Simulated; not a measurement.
Consider Al3Cu2.

Input

```
crystal:
  lattice:
    - [4.2766956513, 0.0, 0.0]
    - [-2.1383478256, 3.7037270783, 0.0]
    - [0.0, 0.0, 5.2021993361]
  atoms:
    - { symbol: Al, position: [0.0, 0.0, 0.0] }
    - { symbol: Al, position: [0.3333333333, 0.6666666667, 0.3506258412] }
    - { symbol: Al, position: [0.6666666667, 0.3333333333, 0.6493741588] }
    - { symbol: Cu, position: [0.3333333333, 0.6666666667, 0.8397699726] }
    - { symbol: Cu, position: [0.6666666667, 0.3333333333, 0.1602300274] }
basis:
  ecutwfc: 420
kpoints:
  mp_grid: { grid: [12, 12, 8] }
hamiltonian:
  xc: pbe
scf:
  occupations: { method: gaussian, width: 0.1 }
output:
  forces: true
  stress: true
  eigenvalues: true
  write_density: true
  write_potential: true
  elf: true
  volumetric_format: npy
relax:
  adjacent_minimum: "off"
  f_tol: 0.01
  max_steps: 30
  cell: { stress_tol: 0.1, fix: [volume] }
```

Command:

```sh
dft run input.yaml --threads 1 --pin off --max-ram 2560MiB --backend cpu --events-out ev --progress --plain --runs-dir out
```

Below, planes, directions and counts refer to the conventional cell (a = 4.27 Å, b = 4.27 Å, c = 5.21 Å, α = 90.00°, β = 90.00°, γ = 120.00°).

The fields are those of the relaxed geometry.

Space group P-3m1; a structure from a database of computed crystals, not necessarily the ambient phase; changed on purpose from its base cell (volume × 1.10, shape and atoms relaxed); computed pressure about −8 GPa in this cell; computed without spin polarisation.

These are results of DFT PBE, scalar-relativistic, plane waves, PAW, not measurements.

Question: Predict the valence pseudo-density and electron localisation function between the atoms.

Answer: Al–Cu (2.55 Å): the density is about 0.32 e/Å³ at the midpoint, with its minimum of 0.25 e/Å³ about 1.0 Å from Al; the ELF peaks at about 0.70 between the atoms.
Al–Cu (2.67 Å): ρ is about 0.22 e/Å³ halfway; the ELF is about 0.35 at the midpoint.

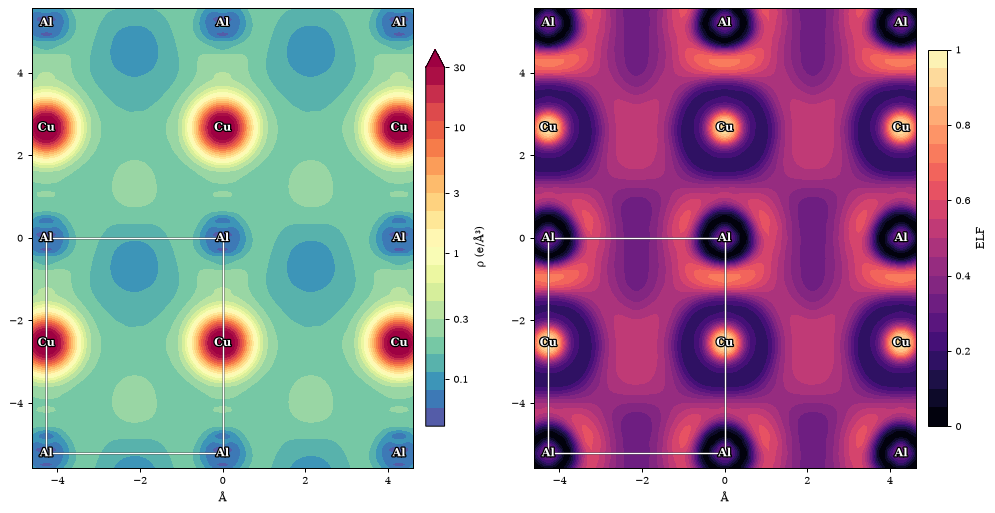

Computed valence pseudo-density and electron localisation function on the (010) plane of the conventional cell, in this order. 

Core electrons are frozen (PAW), and the valence fields are smoothed inside the atomic spheres.

Cost: the PBE fixed-volume relaxation behind this (5 atoms in its input) took 41 s (wall time) on one thread of Intel Xeon 6975P-C (Granite Rapids), with a peak memory of 0.57 GiB. The host was shared with other jobs. The program was a development build.
